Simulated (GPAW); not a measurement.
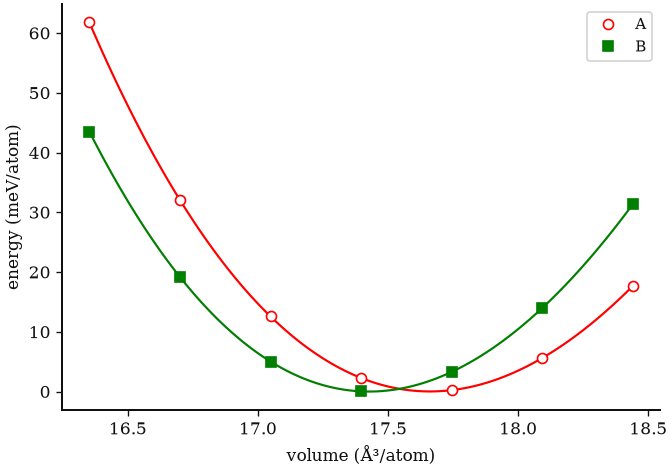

The figure compares two calculations of the energy against volume, each curve from its own zero. The first is for TaAs, space group I4_1md (No. 109).

The cell holds 4 atoms.

How it was computed, with GPAW 26.7.0: PAW DFT in plane waves, on a grid or in atomic orbitals, no spin polarisation; energies at scaled volumes of the given cell, shape and fractions fixed, counted from the fit's minimum, third-order Birch-Murnaghan fit. Level: r2SCAN.

```
         setting                                 value
          k mesh                                 7×7×7
     occupations                           Fermi–Dirac
  smearing width                               0.05 eV
      potentials  GPAW PAW data sets (gpaw data 1.2.1)
     wave cutoff                                600 eV
program settings                              basis pw
```

In the second, the level changes from r2SCAN to PBE.

> Which of A and B is the second calculation, and what did the change do?

A. The equilibrium volume rises from 17.43 to 17.66 Å³/atom (+1.3 %) and the bulk modulus falls from 188 to 178 GPa (−5.3 %).

For r2SCAN, limits of the calculation: the atomic fractions, and in a volume scan the shape, are frozen while scaling, which makes layered, chain and framework solids too stiff.

For PBE, limits of the calculation: the atomic fractions, and in a volume scan the shape, are frozen while scaling, which makes layered, chain and framework solids too stiff.

V0 and the bulk modulus come from third-order Birch–Murnaghan fits.

Wall-clock times with 4 atoms in the input: PBE equation of state, 14 min on 4 MPI ranks of Intel Xeon at 2.5 GHz (Skylake/Cascade Lake); r2SCAN equation of state, 27 min on 4 MPI ranks of Arm Neoverse V1. Each time covers all that its run computed. The hosts were shared, so the times are rough.
